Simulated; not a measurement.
# Run report: ZrS, single-point calculation

The run: single-point calculation of ZrS (Fm-3m, 2 atoms in the cell). Method and program: DFT r2SCAN, scalar-relativistic, plane waves, PAW, no spin polarisation.

The structure derives from an entry of the Crystallography Open Database. Figures and captions count atoms from 1; the log counts them from 0 in places.

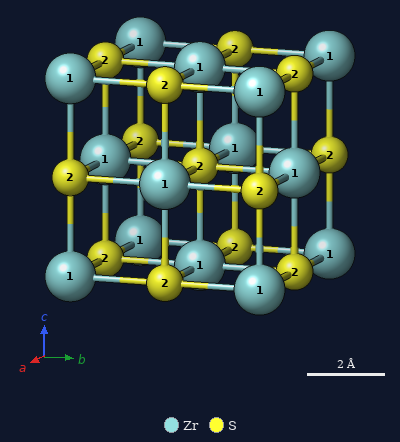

The structure as given in the input (ball-and-stick view of the cell 4 times as large as that of the calculation, set on its symmetry axes, seen slightly off an axis; atoms are numbered from 1 in the order of the input). An atom can appear more than once, as a periodic image. Near neighbours in the periodic cell (some may lie outside the picture): Zr has 6 S at 2.62 Å; S has 6 Zr at 2.62 Å.

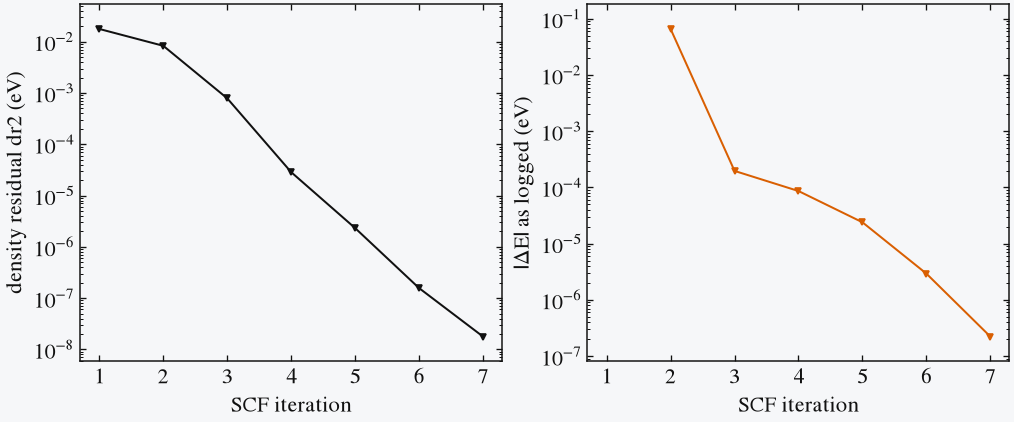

Convergence of the self-consistent field: density residual dr2 and size of the energy change against the SCF iteration. The residual falls at every step.

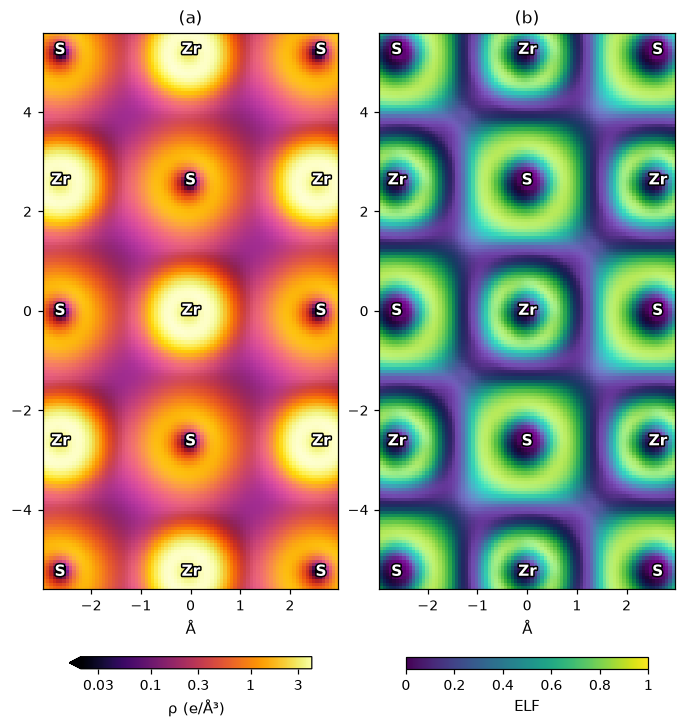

(a) valence electron density; (b) electron localisation function on the (010) plane of the conventional cell. The section cuts through Zr and S sites. Zr–S (2.62 Å): ρ at the midpoint is about 0.33 e/Å³; the ELF is about 0.25 at the midpoint; no shared pair; the contact is polar. Away from the nuclei the density in this plane falls to 0.13 e/Å³ at its lowest. The strong features right at Zr lie inside the PAW spheres (semicore, d or f shells) and say nothing about bonding. The plotted fields are those of the smooth pseudo-waves, so they aren't physical inside the PAW spheres.

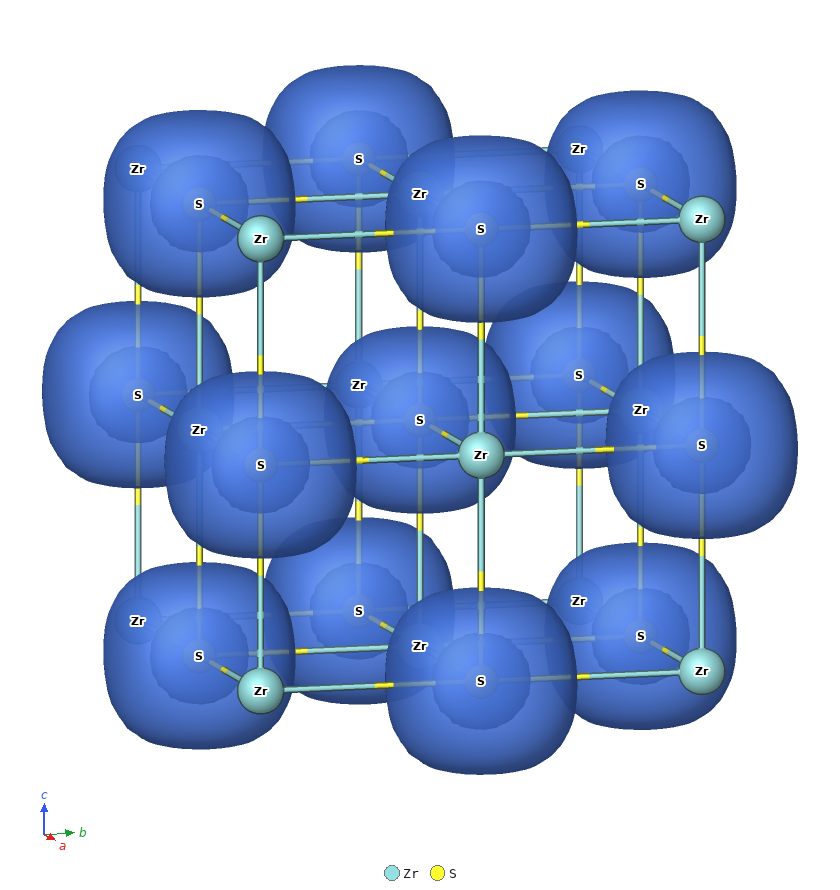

Isosurface of the electron localisation function at 0.7 (blue), seen slightly off an axis. Only the valence region is drawn (cores and ρ < 0.01 e/Å³ removed). Sticks mark near contacts. The outline is the cell set on symmetry axes. Along the contacts the grid gives the following. Zr–S (2.62 Å): the ELF is about 0.25 at the midpoint; no shared pair; the contact is polar.

The input and output of the run follow.

## Input
```yaml
crystal:
  lattice:
    - [0.0, 2.625, 2.625]
    - [2.625, 0.0, 2.625]
    - [2.625, 2.625, 0.0]
  atoms:
    - { symbol: Zr, position: [0.0, 0.0, 0.0] }
    - { symbol: S, position: [0.5, 0.5, 0.5] }
basis:
  ecutwfc: 500
kpoints:
  mp_grid: { grid: [16, 16, 16] }
hamiltonian:
  xc: r2scan
scf:
  occupations: { method: gaussian, width: 0.15 }
output:
  forces: true
  stress: true
  eigenvalues: true
  write_density: true
  write_potential: true
  elf: true
  volumetric_format: npy
```

Run as:
```bash
dft run input.yaml --threads 1 --pin off --max-ram 2560MiB --backend cpu --events-out ev --progress --plain --runs-dir out
```

## What the program printed
```
Engine: dft, x86_64-unknown-linux-gnu
Pseudopotentials: kind: paw
Pseudopotential: Zr, paw, valence charge 12, recommended cutoff 500 eV (meta_gga), Zr.paw
Pseudopotential: S, paw, valence charge 6, recommended cutoff 500 eV (meta_gga), S.paw
Functional definition: r2SCAN
  parameter k0 = 0.174
  parameter k1 = 0.065
  parameter a1 = 4.9479
  exchange = r2scan_x(k0 = k0, k1 = k1, a1 = a1)
  correlation = r2scan_c
Crystal: 2 atoms, lattice volume = 36.176 Å³
Basis set: ecut = 500 eV, 941 PW (Γ), exchange–correlation on 120×120×120 points (64 copies of the dense FFT grid, shifted against one another)
Bands: 13, of which v1, the nominal top of the filled ones, is band 9 counted from 1 (8 counted from 0)
Symmetry: 48 space group operations
Space group: Fm-3m (ITA 225), of the structure as read, at distance tolerance 3.3e-5 Å
k-points: 145 of 4096
Non-local potential: Zr, projectors of the file, l = 0: 3, l = 1: 2, l = 2: 2, l = 3: 2
Non-local potential: S, projectors of the file, l = 0: 2, l = 1: 2, l = 2: 2
PAW form: soft (Blöchl's): semilocal exchange-correlation on the pseudo side does not see the compensation charge
PAW frozen core: Zr, regenerated for the run's functional (the file was generated under x = pbe(κ = 0.804, μ = 0.2195149727645171), c = pbe(β = 0.06672455060314922))
PAW frozen core: S, regenerated for the run's functional (the file was generated under x = pbe(κ = 0.804, μ = 0.2195149727645171), c = pbe(β = 0.06672455060314922))
PAW one-centre angular grid: Zr, 590 points (default); XC on 160 Gauss nodes
PAW one-centre angular grid: S, 302 points (default); XC on 160 Gauss nodes
Initial density: superposition of atomic densities (neutral atoms: chi_scale 0, normalization atom), corrected by the library's trained network
Initial wavefunctions: pseudopotential atomic-orbital guess
Functional: x = r2scan, c = r2scan; τ floored in thin density (d = 2e-4 eV/Å³)
SCF iter   1: F=—  HF=-5103.913902 eV  |F-HF|=—  |Δ(HF+E_count)|=         —  Δρ=7.24e-3  dr2=1.77e-2  dr2_τ=1.63e-2  ethr=1.77e-3  ⟨swp⟩=5.1  Hψ=24879  notcnv=0
automatic band count: the SCF goes on with 17 bands, as 13 were too few: the levels above may hold too much charge
preconditioner: auto → Kerker (q_TF=auto, 2.429 Å⁻¹)  [metal: Δε(μ)=0.026 eV  Ē_g=12.183 eV  σ=0.150 eV  W_gap=0.10  n_scr=14 (ndim 8)  ℏωp=19.5 eV  f_vac=0.000  D(μ)=1.22/eV (n_scr^D=14)]
SCF iter   2: F=—  HF=-5103.980059 eV  |F-HF|=—  |Δ(HF+E_count)|=   6.62e-2  Δρ=4.87e-3  dr2=8.31e-3  dr2_τ=1.60e-4  ethr=9.84e-5  ⟨swp⟩=2.0  Hψ=5077  notcnv=0  defer=343
SCF iter   3: F=—  HF=-5103.979862 eV  |F-HF|=—  |Δ(HF+E_count)|=   1.97e-4  Δρ=1.28e-3  dr2=7.86e-4  dr2_τ=1.63e-4  ethr=4.62e-5  ⟨swp⟩=2.3  Hψ=3305  notcnv=0  defer=343
SCF iter   4: F=—  HF=-5103.979775 eV  |F-HF|=—  |Δ(HF+E_count)|=   8.64e-5  Δρ=3.68e-4  dr2=2.86e-5  dr2_τ=1.93e-6  ethr=4.37e-6  ⟨swp⟩=2.1  Hψ=2793  notcnv=0  defer=343
SCF iter   5: F=—  HF=-5103.979799 eV  |F-HF|=—  |Δ(HF+E_count)|=   2.40e-5  Δρ=8.38e-5  dr2=2.32e-6  dr2_τ=1.32e-7  ethr=1.59e-7  ⟨swp⟩=2.2  Hψ=3283  notcnv=0  defer=343
SCF iter   6: F=—  HF=-5103.979802 eV  |F-HF|=—  |Δ(HF+E_count)|=   2.93e-6  Δρ=1.86e-5  dr2=1.57e-7  dr2_τ=2.34e-9  ethr=1.29e-8  ⟨swp⟩=2.0  Hψ=2834  notcnv=0  defer=343
SCF iter   7: F=-5103.979802 eV  HF=-5103.979802 eV  |F-HF|=5.10e-9  |Δ(HF+E_count)|=   2.22e-7  Δρ=6.21e-6  dr2=1.78e-8  dr2_τ=6.27e-10  ethr=5.56e-10  ⟨swp⟩=12.5  Hψ=16217  notcnv=0
SCF 1 converged in 7 iterations: F = -5103.979802 eV  dr2 = 1.78e-8
  greatest PAW one-centre occupation: 0.989 electrons in one spin orbital (limit 2), on the Zr atom at site 0 (counted from 0), in its partial waves of l = 0
SCF converged after 7 iterations
Free energy (F): -5103.979802 eV
Harris-Foulkes:  -5103.979802 eV  (|F-HF|=5.10e-9)
Internal energy: -5103.966067 eV  (E = F + TS)
E sigma→0 (E₀):  -5103.972935 eV
Entropy (-TS):   -0.013736 eV (-6.868 meV/atom)
Fermi energy:    14.820766 eV
--- Per-component energies (eV) ---
  E_band       = -84.362865
  E_kinetic    = 443.693792
  E_local      = -697.415695  (includes V_loc(G=0)·N_el)
  E_nonlocal   = 107.335074
  E_hartree    = 219.719002
  E_xc         = -249.453182
  E_vxc        = -307.987684  (∫ρ·V_xc dr)
  E_paw        = -3580.591093  (= ΣΔE_a)
  E_vpaw       = -86.086736  (= ΣTr[D̂ρ^β])
  E_aug_tail   = 0.000009  (compensation charges beyond the density's cutoff)
  E_vtau       = 16.660919  (kinetic-family band-sum trace: ∫τ·v_τ [+ j·A + Jᵃ·Aᵃ] dr)
  E_ewald      = -1346.979466
  E_core_change = -0.274508  (= ΣΔE_core)
  E_smearing   = -0.013736  (= −TS)
  E_closure    = 0.000000  (closes the sum)
  Σ components = -5103.979802   (vs F -5103.979802, Δ=0.00e0)
--- Forces (eV/Å), atoms counted from 1 ---
  atom   1  Zr    -0.00000000     0.00000000    -0.00000000
  atom   2  S      0.00000000    -0.00000000    -0.00000000
  max |Σ_I F_I| component: 4.67e-30 eV/Å
--- Stress (GPa, compression-positive) ---
       -2.006593       0.000000       0.000000
       -0.000000      -2.006593      -0.000000
       -0.000000      -0.000000      -2.006593
  P = ⅓ Tr σ = -2.0066 GPa (-20.066 kbar)
--- Band table (eV; the first three rows and the last of 145) ---
  k-point 0: bands = ["-37.0637", "-14.3398", "-14.3398", "-14.3398", "-1.9776", "10.8396", "10.8396", "10.8396", "13.3907", "13.3907", "13.3907", "14.1281", "14.1281", "17.1523", "22.5206", "27.1266", "27.1266"]
  k-point 1: bands = ["-37.0626", "-14.3540", "-14.3409", "-14.3409", "-1.9265", "10.5409", "10.6443", "10.6443", "13.4853", "13.4853", "13.5136", "14.3882", "14.3882", "17.3778", "22.6831", "26.8264", "26.9495"]
  k-point 2: bands = ["-37.0597", "-14.3944", "-14.3442", "-14.3442", "-1.7784", "9.8444", "10.2045", "10.2045", "13.7215", "13.7215", "13.7559", "15.0648", "15.0648", "17.9786", "23.0809", "26.1888", "26.4078"]
  k-point 144: bands = ["-37.0276", "-14.5328", "-14.5328", "-14.4678", "-0.8056", "8.2310", "8.4358", "8.4358", "14.8160", "14.8160", "16.7295", "17.2088", "17.2834", "22.8564", "23.2089", "23.2089", "23.6609"]
```

## Results in brief

- outcome: converged
- space group (tolerance 0.01 Å): Fm-3m (225)
- electrons treated: 18
- free energy: −5103.9798 eV
- Fermi energy: 14.821 eV
- gap on the k-point mesh: none (metallic)
- pressure: −2.01 GPa
- largest force (length of the vector): under 0.001 eV/Å
- hardware: 1 thread of Intel Xeon @ 2.70GHz, 189 GiB of memory available, shared host
- wall time: 13 s
- peak memory: 0.52 GiB
